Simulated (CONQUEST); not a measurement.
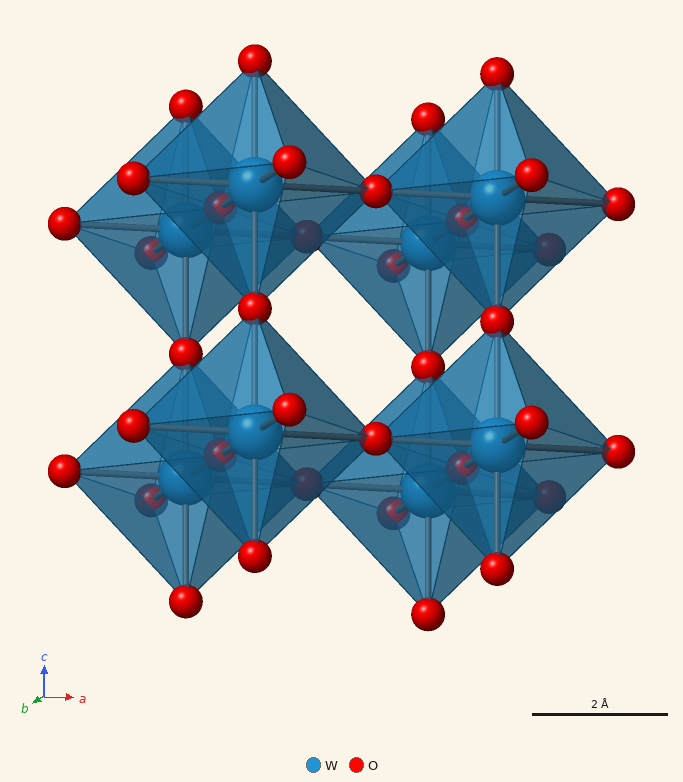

Figure 1. The structure (polyhedral view of the cell of the calculation, seen at an oblique angle; polyhedra are completed across the faces of the cell).

WO3: single-point calculation at one volume of an equation of state

The run: single-point calculation at one volume of an equation of state of WO3 (Pm-3m, 4 atoms in the cell). Method and program: Kohn-Sham DFT of a periodic cell, PBEsol, PseudoDojo NC PBEsol, no spin polarisation (CONQUEST 1.3).

The structure derives from a Materials Project entry. It belongs to a series of runs on one base structure; here: volume scaled by 0.96.

**Output**
```
Simulation cell dimensions:     7.0955 a0 x     7.0955 a0 x     7.0955 a0

      Atomic coordinates (a0)
         Atom         X         Y         Z  Species
            1    0.0000    0.0000    0.0000        1
            2    0.0000    0.0000    3.5477        2
            3    0.0000    3.5477    0.0000        2
            4    3.5477    0.0000    0.0000        2

         Monkhorst-Pack mesh:   7 x   7 x   7 gamma-centred
        This calculation includes non-local pseudopotentials,
         with a maximum core radius of      7.87260436

    Job title: WO3
    Job to be run: static calculation

    Ground state search:
      Support functions represented with PAO basis
      1:1 PAO to SF mapping
      Non-spin-polarised electrons
      Solving for the K matrix using diagonalisation
      Using Fermi-Dirac smearing

    Integration grid size:     40 x   40 x   40

    Integration grid spacing:  0.177 a0 x 0.177 a0 x 0.177 a0

    Number of species:  2
    --------------------------------------------------------
    |   #  mass (au)  Charge (e)  SF Rad (a0)  NSF  Label  |
    --------------------------------------------------------
    |   1    183.850      14.000        8.160   19  W      |
    |   2     16.000       6.000        5.144   13  O      |
    --------------------------------------------------------
          SCF tolerance:                 0.00000100
          SCF iterations:               100

    LibXC version:  6. 2. 2
    Using the GGA functional Perdew, Burke & Ernzerhof SOL
    Using the GGA functional Perdew, Burke & Ernzerhof SOL

           radial cut-off to be used is taken to be max PAO cut-off radius for this species:    7.872604

           greatest ang. mom. for making density from PAOs:  2

           radial cut-off to be used is taken to be max PAO cut-off radius for this species:    4.856058

           greatest ang. mom. for making density from PAOs:  2
    Minimum blocs/proc is     1000. Maximum blocs/proc is     1000
    set_atom_dens: In set_atomic_density, electrons :      32.000000000000
 matrix_size & matrix_size_padH =           58          58

    Screened ion int: energy:     -92.394264512983 Ha

    new_SC_potl: Starting.  Tolerance:  0.10000E-05

    PulayMixSC: Starting Pulay mixing, A_up =  0.500 A_dn =  0.500
    PulayMixSC: Spin non-polarised calculation.
          Harris-Foulkes Energy            :      -125.473942982772940 Ha
          (TS=0 as O(N) or entropic contribution is negligible)
          DFT Total Energy                 :      -124.837390728300647 Ha
          Total number of electrons        :        32.000000000000611
    PulayMixSC: Pulay iteration     1 residual:              0.11848E-01
          Harris-Foulkes Energy            :      -125.408776052135750 Ha
          GroundState Energy (E-(1/2)TS)   :      -125.409332740155492 Ha
          Free Energy (E-TS)               :      -125.409889428175234 Ha
          DFT Total Energy                 :      -124.749734630966714 Ha
          Total number of electrons        :        32.000002485162113
    PulayMixSC: Pulay iteration     2 residual:              0.12089E-01
          Harris-Foulkes Energy            :      -125.281850621845820 Ha
          GroundState Energy (E-(1/2)TS)   :      -125.281850631587574 Ha
          Free Energy (E-TS)               :      -125.281850641329328 Ha
          DFT Total Energy                 :      -125.261293726523988 Ha
          Total number of electrons        :        32.000002313332061
    PulayMixSC: Pulay iteration     3 residual:              0.20275E-02
          Harris-Foulkes Energy            :      -125.276073815777082 Ha
          GroundState Energy (E-(1/2)TS)   :      -125.276112960374689 Ha
          Free Energy (E-TS)               :      -125.276152104972283 Ha
          DFT Total Energy                 :      -125.275673274738139 Ha
          Total number of electrons        :        32.000002900042311
    PulayMixSC: Pulay iteration     4 residual:              0.67463E-03
          Harris-Foulkes Energy            :      -125.275995278522771 Ha
          GroundState Energy (E-(1/2)TS)   :      -125.276040035469151 Ha
          Free Energy (E-TS)               :      -125.276084792415546 Ha
          DFT Total Energy                 :      -125.275673000222312 Ha
          Total number of electrons        :        32.000001821794442
    PulayMixSC: Pulay iteration     5 residual:              0.21519E-03
          Harris-Foulkes Energy            :      -125.275946674593484 Ha
          GroundState Energy (E-(1/2)TS)   :      -125.275971602871152 Ha
          Free Energy (E-TS)               :      -125.275996531148834 Ha
          DFT Total Energy                 :      -125.275946624976640 Ha
          Total number of electrons        :        32.000000813086700
    PulayMixSC: Pulay iteration     6 residual:              0.92472E-05
          Harris-Foulkes Energy            :      -125.275948257573845 Ha
          GroundState Energy (E-(1/2)TS)   :      -125.275972147893768 Ha
          Free Energy (E-TS)               :      -125.275996038213691 Ha
          DFT Total Energy                 :      -125.275947106363901 Ha
          Total number of electrons        :        32.000002082447324
    PulayMixSC: Pulay iteration     7 residual:              0.13919E-04
          Harris-Foulkes Energy            :      -125.275946013198592 Ha
          GroundState Energy (E-(1/2)TS)   :      -125.275970850622357 Ha
          Free Energy (E-TS)               :      -125.275995688046123 Ha
          DFT Total Energy                 :      -125.275946010964347 Ha
          Total number of electrons        :        32.000000570058567
    PulayMixSC: Pulay iteration     8 residual:              0.62769E-06
    PulayMixSC: Reached SCF tolerance of  0.62769E-06 after      8 iterations
      | Number of electrons      =        32.000001
      |* band energy as 2Tr[K.H] =       -29.181668933565497 Ha
      |  screened ion-ion energy =       -92.394264512983113 Ha
      |  Ha correction           =        -0.167659074103570 Ha
      |  XC correction           =        -3.532329097190822 Ha
      | GS Energy as E-(1/2)TS   =      -125.275970850622357 Ha
      | Free Energy as E-TS      =      -125.275995688046123 Ha
      |* Harris-Foulkes energy   =      -125.275946013198592 Ha
      |* DFT total energy        =      -125.275946010964347 Ha
      |  estimated accuracy      =        -0.000000002234245 Ha

    force: Forces on atoms (Ha/a0)
    force:  Atom   X              Y              Z
    force:     1  -0.0000000000   0.0000000000  -0.0000000000
    force:     2   0.0000000000   0.0000000000  -0.0000000000
    force:     3  -0.0000000000  -0.0000000000  -0.0000000000
    force:     4  -0.0000000000   0.0000000000  -0.0000000000

    force: Maximum force :        0.00000000(Ha/a0) on atom         1 in z direction
    force: Force Residual:        0.00000000 Ha/a0
    force: Total stress:        -17.63456843     0.00000000     0.00000000 GPa
                             0.00000000   -17.63456843     0.00000000
                             0.00000000     0.00000000   -17.63456843
    force: Average pressure:     17.63456843 GPa

    force: Finished force
    get_E_and_F: Change in energy during last step of electronic optimisation:  0.22444E-05

    BIBLIOGRAPHY: Please consider citing the following references in the conquest.bib file

    CONQUEST:         Bowler2002pt, Miyazaki2004, Nakata2020
    Basis:            Bowler2019
    DM:               Bowler:2006xr
    Pseudopotentials: Hamann2013, Bowler2019
    XC references from LibXC:
```

**File coords.dat**
```
    7.0954741953     0.0000000000     0.0000000000
    0.0000000000     7.0954741953     0.0000000000
    0.0000000000     0.0000000000     7.0954741953
4
  0.0000000000   0.0000000000   0.0000000000 1 T T T
  0.0000000000   0.0000000000   0.5000000000 2 T T T
  0.0000000000   0.5000000000   0.0000000000 2 T T T
  0.5000000000   0.0000000000   0.0000000000 2 T T T
```

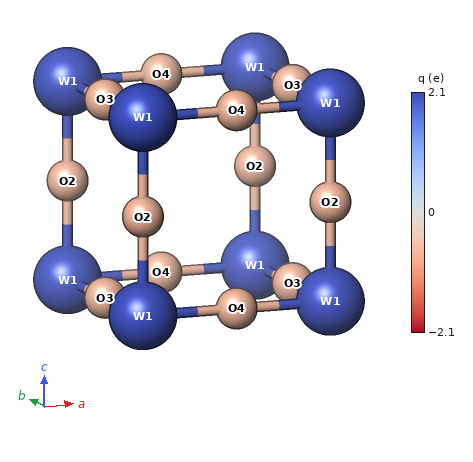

Figure 2. Mulliken charges, as the colour of each atom (ball-and-stick view of the cell of the calculation, seen slightly off an axis; atoms are numbered from 1 in the order of the input). By element: W +2.04 and O −0.68 e.

The run was set up as follows.

**Input**
```
IO.Title WO3
IO.Coordinates coords.dat
IO.FractionalAtomicCoords T
IO.Iprint 2
IO.Iprint_init 1
General.NumberOfSpecies 2
General.PseudopotentialType hamann
AtomMove.TypeOfRun static
AtomMove.FullStress T
Grid.PointsAlongX 40
Grid.PointsAlongY 40
Grid.PointsAlongZ 40
DM.SolutionMethod diagon
Diag.MPMesh T
Diag.GammaCentred T
Diag.MPMeshX 7
Diag.MPMeshY 7
Diag.MPMeshZ 7
Diag.kT 0.00183747
minE.SCTolerance 1e-6
SC.MaxIters 100
IO.AtomChargeOutput T
%block ChemicalSpeciesLabel
1 183.850 W
2 16.000 O
%endblock
```

Launched with:
```bash
OMP_NUM_THREADS=1 Conquest
```

**Key numbers**

```csv
quantity,value
outcome,converged
space group (tolerance 0.01 Å),Pm-3m (221)
electrons treated,32
free energy,−3408.9335 eV
Fermi energy,−7.429 eV
gap on the k-point mesh,0.41 eV
pressure,17.63 GPa
largest force (length of the vector),under 0.001 eV/Å
hardware,"1 thread of Intel Xeon @ 2.50GHz (Skylake/Cascade Lake), 32 GiB of memory available, shared host"
wall time,2.6 min
peak memory,0.51 GiB
```

**Remarks**

Spin–orbit coupling is left out, which matters for W. The cell is under a pressure of 17.6 GPa at this level, so it is not at its equilibrium volume.
